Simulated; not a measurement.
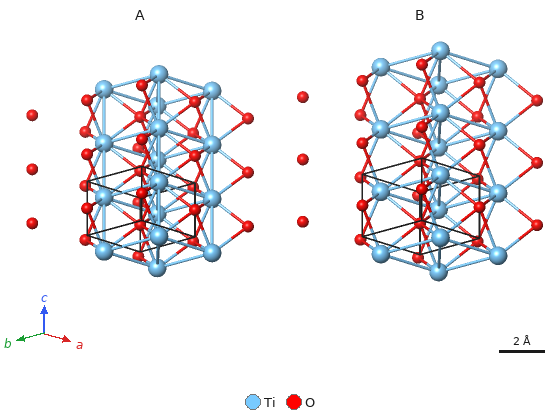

Two geometries of a crystal of TiO (set up in P-6m2), drawn at one scale. One is the start of a relaxation, the other its converged end. A ball-and-stick model of the cell of the calculation, repeated 2 × 2 × 3 with one cell outlined, seen from a free direction.

Computed with Kohn-Sham DFT of a periodic cell, HSE03, built-in PAW. (plane-wave cutoff 420 eV; k-point mesh 5 × 5 × 4; occupations fermi-dirac; smearing width 0.05 eV; no spin polarisation; cell and atoms relaxed; force threshold 0.01 eV/Å; at most 40 steps)

> Which of the two is the end point?

Structure A is the relaxed one. The run lets cell and atoms move. No atom moves by more than 0.005 Å relative to the cell. The volume changes by −26.5 %, with a = b 3.031 → 2.792 Å (−7.9 %), c 3.238 → 2.806 Å (−13.3 %). Among the contacts that change: Ti–Ti 3.238 → 2.806 Å, O–Ti 2.384 → 2.137 Å, Ti–Ti 3.031 → 2.792 Å. Bond angles that change, for instance: Ti–O–Ti 85.5° → 82.1°, Ti–O–Ti 78.9° → 81.6°. The space group stays P-6m2 (No. 187). After 7 accepted moves (9 points after the start) the energy has fallen by 620 meV per atom. All forces vanish by symmetry, so only the cell relaxes. The pressure goes from −41.35 to 0.00 GPa. At 2 points the geometry stayed and the basis and grid were re-selected for the new cell (energy shift of 2.7 meV per atom at most each time). Cost: 69 s on 1 × NVIDIA H100 80GB HBM3 with 2 threads of AMD EPYC 7R13 Processor (Zen 3) (shared host), peak memory 1.5 GiB.
